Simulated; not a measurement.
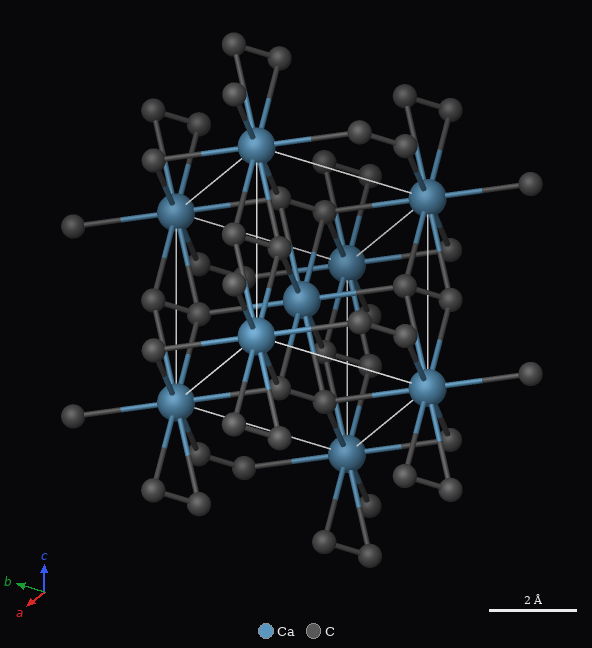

A ball-and-stick rendering, viewed from a general direction. The conventional unit cell is outlined; an atom on or near a face, edge or corner is repeated at each equivalent position. A few atoms beyond the faces are included.

CaC2, space group Immm (No. 71), a = 3.60 Å, b = 4.63 Å, c = 5.07 Å, α = 90.00°, β = 90.00°, γ = 90.00°.

All computed values are from the program, DFT, r2SCAN, plane waves, PAW. Settings: wavefunction cutoff 500 eV, k-points about 0.23 Å⁻¹ apart, no spin polarisation.

**Classify it as metallic or gapped, with the value.**

A semiconductor at this level, with a gap of 2.26 eV, indirect; the smallest direct gap is 2.60 eV.

**What is the computed pressure?**

The computed pressure is 12.8 GPa (compressed: it would expand). The stress isn't hydrostatic: its largest component is 15.0 GPa in size.

Starting structure: a structure listed in the Materials Project. The cell was then strained or its atoms displaced on purpose. It went into a calculation with the program.

At this level of theory the run's own cell isn't at rest (compressed, at 13 GPa), so its distances can differ from those at equilibrium, the more so the softer the solid.

Time and hardware: the r2SCAN single point behind this (6 atoms in its input) took 5.5 s (wall time) on 4 threads of Intel Xeon Platinum 8259CL (Skylake/Cascade Lake), with a peak memory of 0.68 GiB. Command: `dft run input.yaml --threads 4 --pin off --max-ram 4608MiB --backend cpu --events-out ev --progress --plain --runs-dir out`. The host was shared, and the program was a development build.
